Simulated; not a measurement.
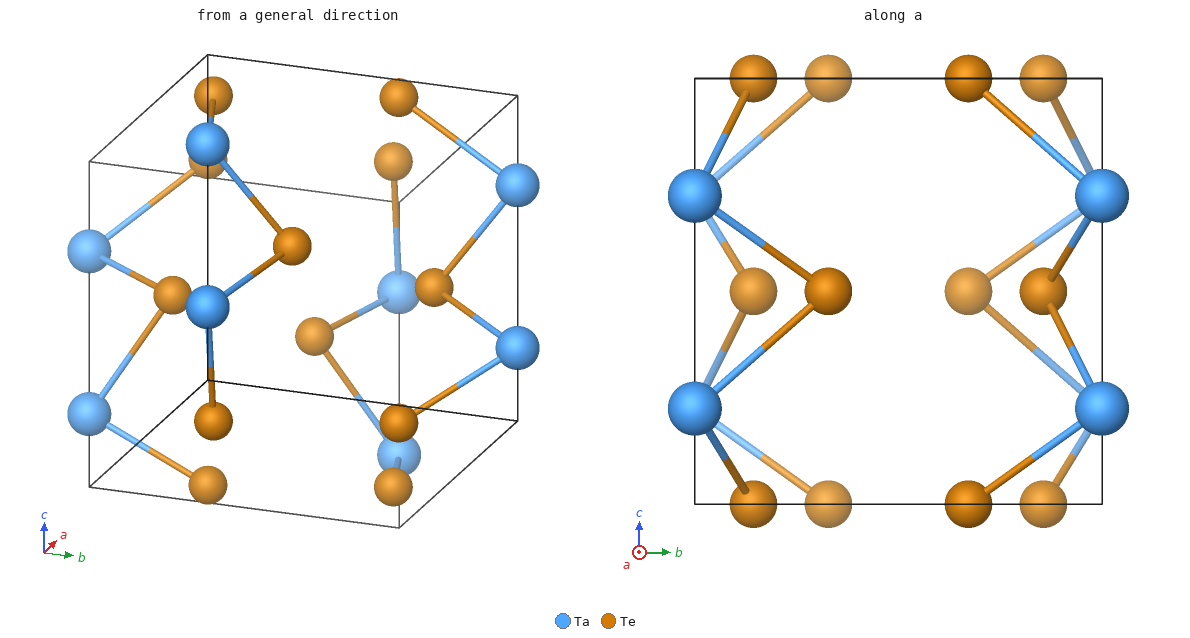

The figure gives a ball-and-stick picture of the atoms, viewed from a general direction and along the a axis. The box is the conventional unit cell; atoms on or close to its faces, edges and corners are drawn wherever they repeat.

The box has a = 6.514 Å, b = 6.514 Å, c = 6.809 Å, α = 90.00°, β = 90.00°, γ = 90.00°.

### Work out the formula from the picture.

TaTe4. The cell holds 2 Ta, 8 Te, counting shared atoms by their share.

### Name the space group.

P4cc (No. 103), with Ta on 2a and Te on 8d.

### In how many dimensions do the bonds extend?

The bonds build a three-dimensional framework.

The cell started as a structure as deposited in the Crystallography Open Database. Earlier steps of the study may have refined or changed the cell and positions. It went into a calculation with the program.

At this level of theory the cell isn't at rest (force components up to 1.9 eV/Å), so its distances can differ from those at equilibrium, the more so the softer the solid.

The PBEsol single point behind this (10 atoms in its input) took 15 s of wall time on 2 threads of Arm Neoverse V2, with a peak memory of 0.75 GiB. The host was shared with other jobs. The program was a development build.
